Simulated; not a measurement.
Here is a crystal structure:

```
Zr Se
1.0
     3.60810    0.00000    0.00000
    -1.80405    3.12470    0.00000
     0.00000    0.00000    6.19200
Zr Se
1 2
Direct
  0.00000 0.00000 0.00000
  0.33333 0.66667 0.25000
  0.66667 0.33333 0.75000
```

Question: Characterise the structure given above.

Answer: The stoichiometry is ZrSe$_{2}$. Its lattice is primitive hexagonal, its space group P-3m1 (No. 164). The structure is of the kind named cadmium iodide (CdI₂, 1T) type. Counting shared atoms by their share gives 1 Zr, 2 Se, or 3 atoms. Zr is coordinated by six Se in an octahedral arrangement at 2.60 Å. The Se atoms are each bonded to three Zr in a trigonal pyramidal arrangement at 2.60 Å. Some metal-metal contacts may not be counted. The contacts within bonding distance build ZrSe2 layers parallel to (001).

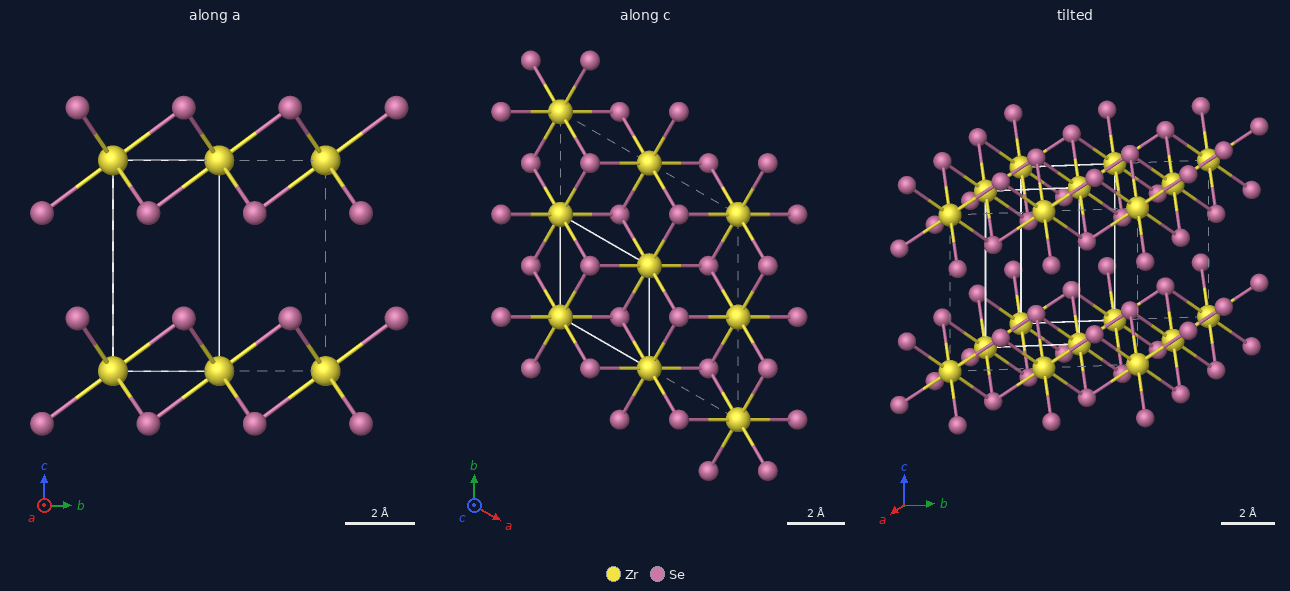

The crystal in a ball-and-stick representation, seen along the a axis, along the c axis and slightly off an axis. A block of 2×2×1 cells is shown, with one conventional unit cell in solid outline. Some neighbours outside the box are added. Colours: zirconium yellow, selenium pink.

Starting structure: a structure as deposited in the Crystallography Open Database. The cell was then strained or its atoms displaced on purpose. It went into a calculation with the program.

At this level of theory the cell isn't at rest (compressed, at 13 GPa and forces up to 1.2 eV/Å), so its distances can differ from those at equilibrium, the more so the softer the solid.

Timing: the r2SCAN single point behind this (3 atoms in its input) took 8.1 s of wall time on one thread (processor not recorded). Command: `dft run input.yaml --threads 1 --pin off --max-ram 1228MiB --backend cpu --events-out ev --progress --plain --runs-dir out`. The program was a development build.
